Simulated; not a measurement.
# Calculations on AgO

Part 1: Relaxation

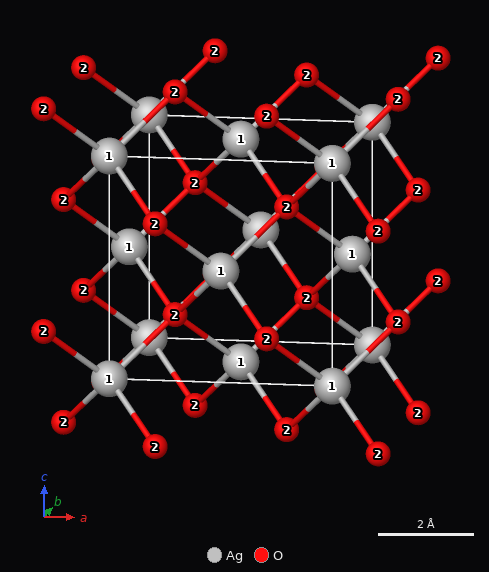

This is the input geometry for a relaxation of crystalline AgO (set up in F-43m) (coarse preliminary run). The picture is a ball-and-stick view of the conventional cell (4 times the calculation's cell), seen slightly off an axis. Lengths and directions refer to the drawn axes.

Level of theory: DFT PBEsol, scalar-relativistic, plane waves, PAW.

Input file:
```yaml
crystal:
  lattice:
    - [0.0, 2.408, 2.408]
    - [2.408, 0.0, 2.408]
    - [2.408, 2.408, 0.0]
  atoms:
    - { symbol: Ag, position: [0.0, 0.0, 0.0] }
    - { symbol: O, position: [0.75, 0.75, 0.75] }
basis:
  ecutwfc: 420
kpoints:
  mp_grid: { grid: [8, 8, 8] }
hamiltonian:
  xc: pbesol
scf:
  occupations: { method: gaussian, width: 0.1 }
output:
  forces: true
  stress: true
  eigenvalues: true
relax:
  adjacent_minimum: "off"
  f_tol: 0.05
  max_steps: 80
  cell: { stress_tol: 0.5 }
```

Where does the relaxation end?

Answer. Over 3 accepted moves (5 points after the start) the energy falls by 37.2 meV per atom. All forces vanish by symmetry, so only the cell relaxes. The pressure goes from 10.92 to 0.05 GPa. At 2 points the geometry stayed and the basis and grid were re-selected for the new cell (energy shift of 4.7 meV per atom at most each time). The atoms keep their places relative to the cell (all moves are under 0.005 Å). The volume changes by +8.5 %, with a = b = c 4.816 → 4.948 Å (+2.7 %). Among the contacts that change: Ag1–O2 2.085 → 2.143 Å. The space group stays F-43m (No. 216). The run took of the order of 2.7 core-seconds on a shared host.

Step by step:

```tsv
step	E − E(0), meV/atom	pressure, GPa	volume, Å³/atom	note
0	0.00	10.92	13.963	
1	-31.50	2.02	14.840	
2	-32.38	0.24	15.056	
3	-37.07	0.70	15.056	same geometry, new basis
4	-37.02	0.04	15.144	
5	-37.24	0.05	15.144	same geometry, new basis
```

The end point in the same view:

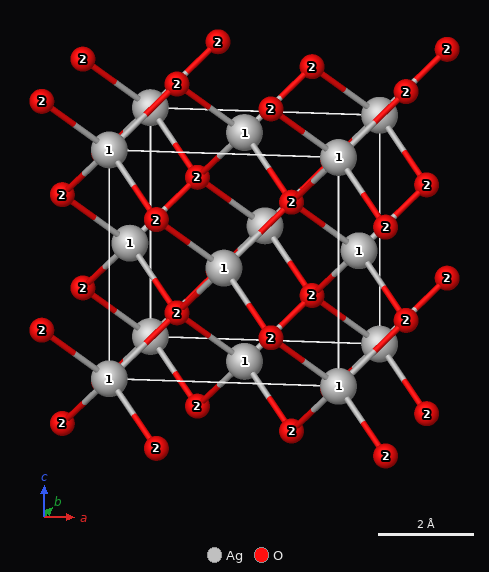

Part 2: A change

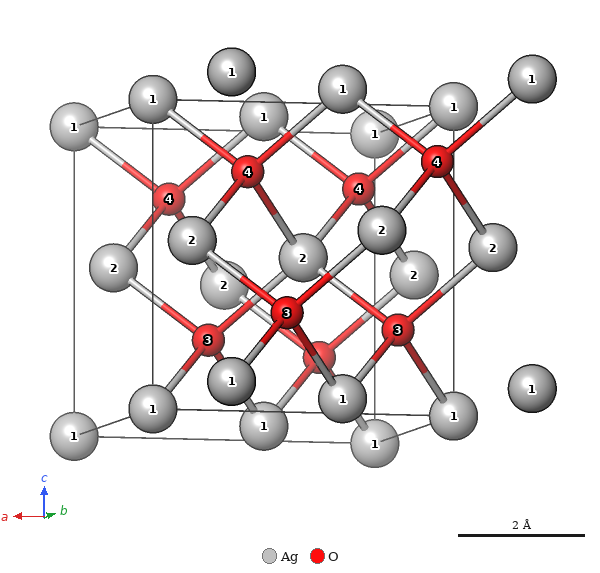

This is crystalline AgO (set up in F-43m). A ball-and-stick model of the conventional cell (2 times the calculation's cell), repeated 1 × 2 × 1 with one cell outlined, seen from a free direction. Lengths and directions refer to the drawn axes.

These are results of DFT PBEsol, scalar-relativistic, plane waves, PAW, not measurements. Settings: plane-wave cutoff 420 eV; k-point mesh 12 × 12 × 8; occupations gaussian; smearing width 0.1 eV; no spin polarisation.

The variant: Equal strain along all axes, +4.5 %, is applied. Symmetry leaves the atoms no freedom, so this is a single point.

Question: Predict the response.

Answer: Some distances before and after: Ag–O 2.143 → 2.240 Å. The space group stays F-43m (No. 216). It costs 78.4 meV per atom. Pressure: 0.0 GPa before, −10.2 GPa after. All forces vanish by symmetry.

Drawn alike, the variant:

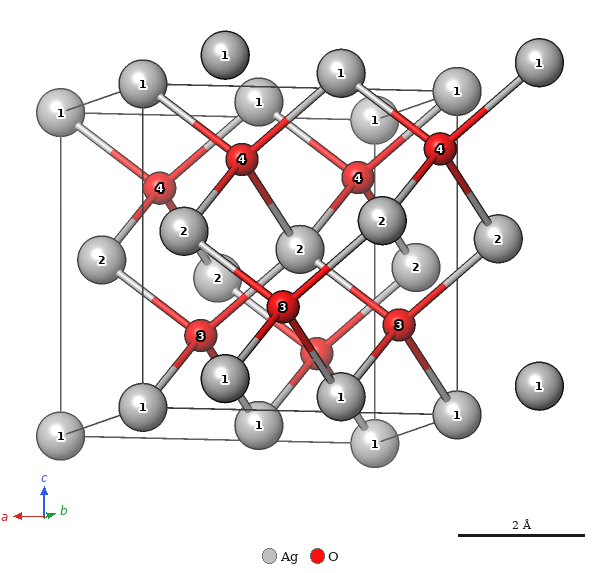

Part 3: Series

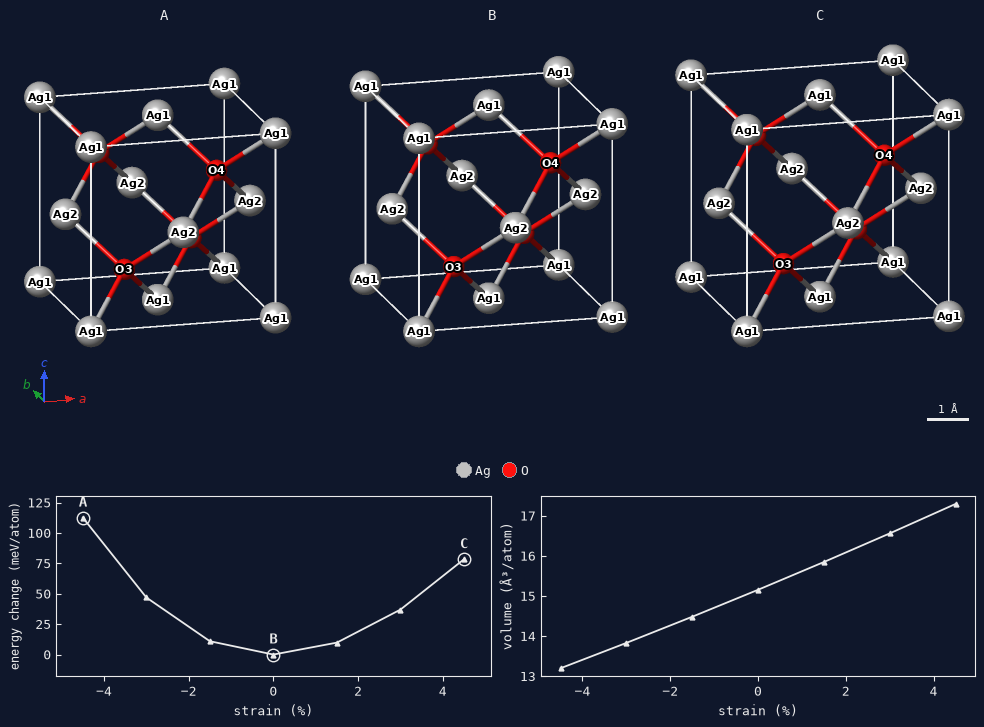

Members of a series of calculations on solid AgO (set up in F-43m), marked on the first curve. The picture is a ball-and-stick view of the conventional cell (2 times the calculation's cell), seen slightly off an axis. Lengths and directions refer to the drawn axes.

The calculation used DFT PBEsol, scalar-relativistic, plane waves, PAW. Set-up: plane-wave cutoff 420 eV; k-point mesh 12 × 12 × 8; occupations gaussian; smearing width 0.1 eV; no spin polarisation.

> Describe the series.

Equal strain along all axes, cell held, atoms relaxed. A (strain −4.5 %): energy change 113 meV/atom, volume 13.20 Å³ per atom. B (strain 0.0 %): energy change 0.0 meV/atom, volume 15.15 Å³ per atom. C (strain 4.5 %): energy change 78.4 meV/atom, volume 17.29 Å³ per atom. The rest compares A with C. Cell: a = b = c 4.727 → 5.172 Å (+9.4 %). Volume +31.0 %. Some distances before and after: Ag–O 2.047 → 2.240 Å.
